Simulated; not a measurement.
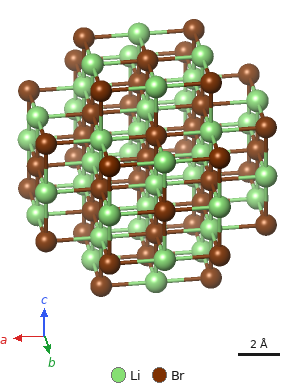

Starting structure of a crystal of LiBr (built on the database structure type). Style: ball-and-stick. Shown: the conventional cell (4 times the calculation's cell), from a free direction. Lengths and directions refer to the drawn axes.

Method: DFT, PBEsol, plane waves, PAW.

Input file:
```yaml
crystal:
  lattice:
    - [0.0, 2.7226905798, 2.7226905798]
    - [2.7226905798, 0.0, 2.7226905798]
    - [2.7226905798, 2.7226905798, 0.0]
  atoms:
    - { symbol: Li, position: [0.0, 0.0, 0.0] }
    - { symbol: Br, position: [0.5, 0.5, 0.5] }
kpoints:
  mp_grid: { grid: [6, 6, 6] }
hamiltonian:
  xc: pbesol
scf:
  occupations: { method: fermi_dirac, width: 0.03 }
relax:
  f_tol: 0.01
  cell: {}
  max_steps: 120
```

Launched with:
```bash
dft run input.yaml --threads 2 --pin off --max-ram 20275MiB --backend cpu --events-out ev --progress --plain --runs-dir out
```

Q: Where does the relaxation end?

A: No atom moves by more than 0.005 Å relative to the cell. Cell: a = b = c 5.445 → 5.412 Å (−0.6 %). Volume −1.8 %. Some distances before and after: Li1–Br2 2.723 → 2.706 Å. The space group stays Fm-3m (No. 225). The energy falls by 0.6 meV per atom in 1 accepted move (2 points after the start). All forces vanish by symmetry, so only the cell relaxes. The pressure goes from −0.52 to −0.02 GPa. At 1 point the geometry stayed and the basis and grid were re-selected for the new cell (energy shift of less than 0.05 meV per atom at most each time). The run took 0.88 s on 2 threads of AMD EPYC 7R13 Processor (Zen 3), with other jobs on the host, peak memory 0.49 GiB.
